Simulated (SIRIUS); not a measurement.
**Energy of Na along an even scaling of the cell**

System: Na (P6₃/mmc, 2 atoms in the cell).
Method: Kohn-Sham DFT of a periodic cell, PBE, dojo-sr-pbe-0.4.1-standard, no spin polarisation (SIRIUS 7.10.0).

The 7 runs differ only in the geometry, by an even scaling of the cell at fixed fractional positions. The structure derives from an entry of the Crystallography Open Database.

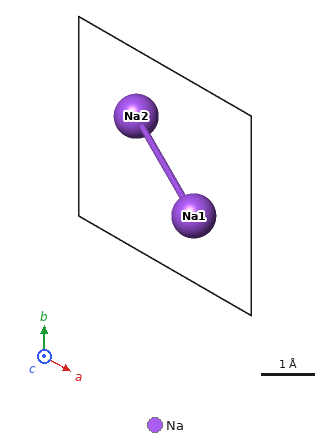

Figure 1. The structure of run 4 (ball-and-stick view of the cell of the calculation, along the c axis; atoms are numbered from 1 in the order of the input).

**Input of run 4**
```
{
  "control": {
    "processing_unit": "cpu",
    "verbosity": 2,
    "num_bands_to_print": 16,
    "print_forces": true,
    "print_stress": true
  },
  "parameters": {
    "electronic_structure_method": "pseudopotential",
    "xc_functionals": ["XC_GGA_X_PBE", "XC_GGA_C_PBE"],
    "gk_cutoff": 9.4,
    "pw_cutoff": 18.8,
    "ngridk": [8, 8, 5],
    "shiftk": [0, 0, 0],
    "smearing": "fermi_dirac",
    "smearing_width": 0.0018374661,
    "num_bands": 16,
    "num_mag_dims": 0,
    "num_dft_iter": 100,
    "energy_tol": 1e-08,
    "density_tol": 1e-06
  },
  "iterative_solver": {
    "type": "davidson",
    "min_tolerance": 1e-10
  },
  "mixer": {
    "type": "anderson",
    "beta": 0.7,
    "max_history": 8
  },
  "settings": {
    "tol_ne": 1e-10
  },
  "unit_cell": {
    "lattice_vectors": [
      [7.118598311465, 0.0, 0.0],
      [-3.559299155733, 6.164886977149, 0.0],
      [0.0, 0.0, 11.629374570947]
    ],
    "atom_coordinate_units": "lattice",
    "atom_types": ["Na"],
    "atom_files": {
      "Na": "Na.json"
    },
    "atoms": {
      "Na": [
        [0.6666666667, 0.3333333333, 0.75],
        [0.3333333333, 0.6666666667, 0.25]
      ]
    }
  }
}
```

Command:
```bash
upf_to_json Na.upf
OMP_NUM_THREADS=1 sirius.scf --input=sirius.json --output=out.json --task=0
```

Run 3 differs from it as follows:
```diff
-      [7.118598311465, 0.0, 0.0],
-      [-3.559299155733, 6.164886977149, 0.0],
-      [0.0, 0.0, 11.629374570947]
+      [7.070821044268, 0.0, 0.0],
+      [-3.535410522134, 6.123510649997, 0.0],
+      [0.0, 0.0, 11.551322725461]
```

**Results, with one run withheld**

```csv
run,volume per atom (Å³),"free energy per atom, from the lowest run given (meV)",pressure (GPa)
1,35.545,1.62,0.37
2,36.301,0.28,0.19
3,37.057,?,?
4,37.814,0.00,−0.13
5,38.570,1.08,−0.27
6,39.326,2.66,−0.39
7,40.083,4.77,−0.51
```

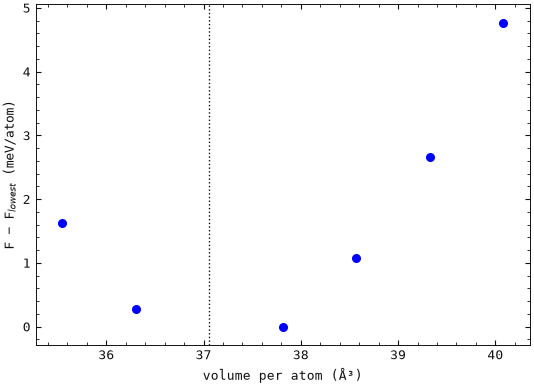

Figure 2. Free energy per atom of the runs given; the dotted line marks run 3.

Estimate the energy of run 3 from the others.

A cubic polynomial in V^(−2/3) (the Birch–Murnaghan form), fitted to the 6 runs given, misses them by at most 0.06 meV per atom. With x = V^(−2/3) − 0.08865 Å⁻², it reads F = 0.12182 − 615.79 x + 2.5412e+05 x² + 1.9999e+06 x³ (meV per atom). At run 3 it gives −0.24 meV per atom, and the run itself gives −0.24. The slope of the fit gives a pressure −dF/dV of 0.02 GPa there, and the run prints 0.02 GPa. The fit has its minimum at 37.133 Å³ per atom, where V d²F/dV² gives 8.09 GPa. Cell shape and fractional positions are held, so this is the stiffness under even scaling; the relaxed bulk modulus wasn't computed.

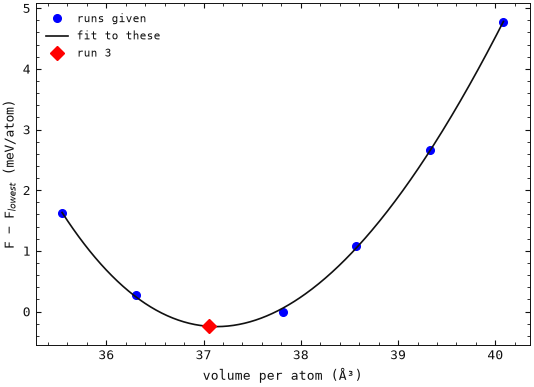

Figure 3. The fit and the withheld run.

**Some lines of the output (run 3)**
```
[...]
[find] Total energy                   :     -91.42790856 (Ha),    -182.85581712 (Ry)
[find] Free energy (E-TS)             :     -91.42814879 (Ha),    -182.85629759 (Ry)
[find] Efermi                         :       0.06027932
[find] Total energy                   :     -91.42790876 (Ha),    -182.85581752 (Ry)
[find] Free energy (E-TS)             :     -91.42814901 (Ha),    -182.85629802 (Ry)
[find] Efermi                         :       0.06017116
[find] Total energy                   :     -91.42790878 (Ha),    -182.85581757 (Ry)
[find] Free energy (E-TS)             :     -91.42814903 (Ha),    -182.85629807 (Ry)
[find] Efermi                         :       0.06017163
[find] Total energy                   :     -91.42790879 (Ha),    -182.85581758 (Ry)
[find] Free energy (E-TS)             :     -91.42814904 (Ha),    -182.85629808 (Ry)
[find] Efermi                         :       0.06017175
[find] Efermi                         :       0.06017154
[find] Efermi                         :       0.06017153
```

Time and hardware: 7 timed runs behind this (PBE single point; inputs of 2 atoms) took 57 to 63 s of wall time each (median 60 s), on one thread of Arm Neoverse V1. The hosts were shared with other jobs, which can slow a run.
